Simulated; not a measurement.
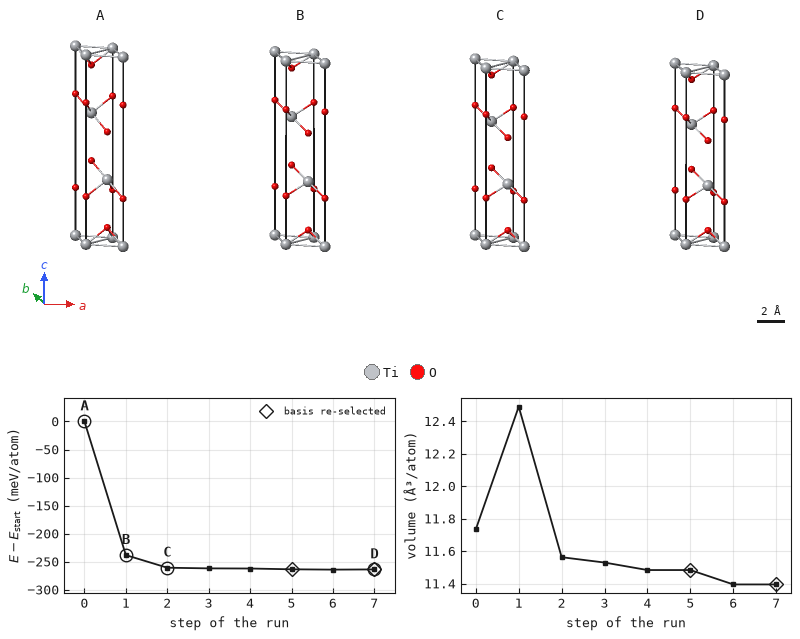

Frames of a relaxation of a crystal of TiO2 (set up in R-3m) (coarse preliminary run), marked on the history of the run. Style: ball-and-stick. Shown: the conventional cell (3 times the calculation's cell), slightly off an axis. Lengths and directions refer to the drawn axes.

Case: 2 of 2 Li taken out, relaxed.

Computed with DFT PBE+D3(BJ), scalar-relativistic, plane waves, PAW. Settings: plane-wave cutoff 420 eV; k-point mesh 6 × 6 × 6; occupations gaussian; smearing width 0.1 eV; no spin polarisation; cell and atoms relaxed; force threshold 0.0325 eV/Å; at most 70 steps.

### What happens along the run?

The largest moves relative to the cell, 0.12 Å, are those of O atoms. Ti stays in place. The drawn cell changes as follows: a = b 2.880 → 2.980 Å (+3.5 %), c 14.707 → 13.334 Å (−9.3 %); the volume changes by −2.9 %. Among the contacts that change: Ti–Ti 2.880 → 2.980 Å, O–Ti 2.044 → 1.971 Å. Among the angles between lasting bonds that change: Ti–O–Ti 89.6° → 98.2°. The space group stays R-3m (No. 166). After 5 accepted moves (7 points after the start) the energy has fallen by 264 meV per atom. Largest force component: 3.5 eV/Å at the start, 0.00034 eV/Å at the end. The pressure goes from −12.33 to 0.02 GPa. At 2 points the geometry stayed and the basis and grid were re-selected for the new cell (energy shift of 1.4 meV per atom at most each time). Cost: 6.8 s on 2 threads of Arm Neoverse V1 (shared host), peak memory 0.34 GiB. Energy changes below include the shifts from bases selected anew. From step 0 to 1: O atoms move most (0.17 Å), volume +6.4 %, energy −238 meV per atom. From step 1 to 2: O atoms move most (0.02 Å), volume −7.4 %, energy −22.5 meV per atom. From step 2 to 7: O atoms move most (0.02 Å), volume −1.5 %, energy −3.0 meV per atom.
